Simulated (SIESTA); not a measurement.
System: Ti₂O (space group P-3m1).

Computed with SIESTA 5.4.2: DFT in numerical atomic orbitals with pseudopotentials, no spin polarisation; energies at scaled volumes of the given cell, shape and fractions fixed, counted from the fit's minimum, third-order Birch-Murnaghan fit. All runs: no spin polarisation.

- k mesh: 10×10×6
- occupations: Fermi–Dirac
- smearing width: 0.05 eV
- potentials: PseudoDojo 0.4 standard, converted to PSML, two zetas on semicore shells

What does the calculation give for the pressure against volume, with one curve for each functional? The cases: PBEsol; LDA.

The fitted equilibrium volumes, smallest first, are LDA 11.590, PBEsol 11.922 Å³/atom. The fitted bulk moduli, smallest first, are PBEsol 201.2, LDA 215.8 GPa. For PBEsol, the pressure falls from 21.71 GPa at volume 10.90 Å³/atom to −5.70 GPa at 12.29 Å³/atom, and changes sign near 11.92 Å³/atom. For LDA, the pressure falls from 15.02 GPa at volume 10.90 Å³/atom to −11.24 GPa at 12.29 Å³/atom, and changes sign near 11.59 Å³/atom.

PBEsol:
```tsv
volume (Å³/atom)	pressure (GPa)
10.90	21.71
11.13	15.88
11.36	10.63
11.60	5.97
11.83	1.63
12.06	-2.26
12.29	-5.70
```

LDA:
```tsv
volume (Å³/atom)	pressure (GPa)
10.90	15.02
11.13	9.48
11.36	4.44
11.60	-0.12
11.83	-4.18
12.06	-7.87
12.29	-11.24
```

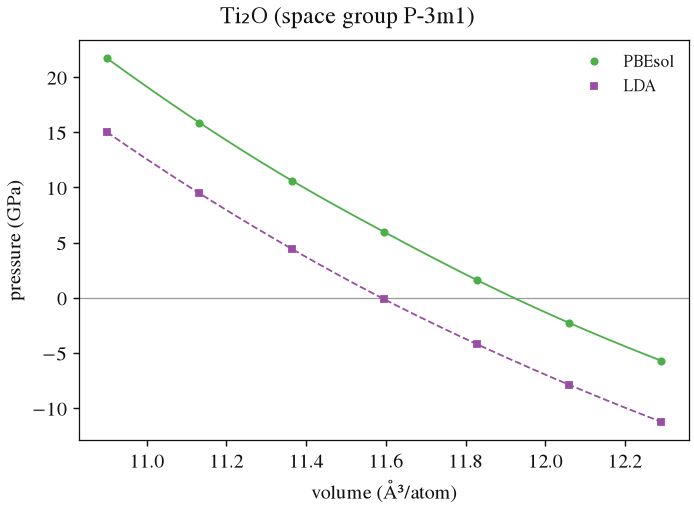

Limits of the calculation: mulliken charges mean little with such far-reaching orbitals; the atomic fractions, and in a volume scan the shape, are frozen while scaling, which makes layered, chain and framework solids too stiff.

Wall time of the runs with 3 atoms in the input, where recorded: PBEsol single point (6 runs), 80 to 92 s each; LDA single point (6 runs), 79 to 88 s each; PBEsol equation of state, 9.8 min; LDA equation of state, 9.9 min. They ran on one thread of Intel Xeon 6975P-C (Granite Rapids). This isn't a like-for-like benchmark. The hosts were shared with other jobs.
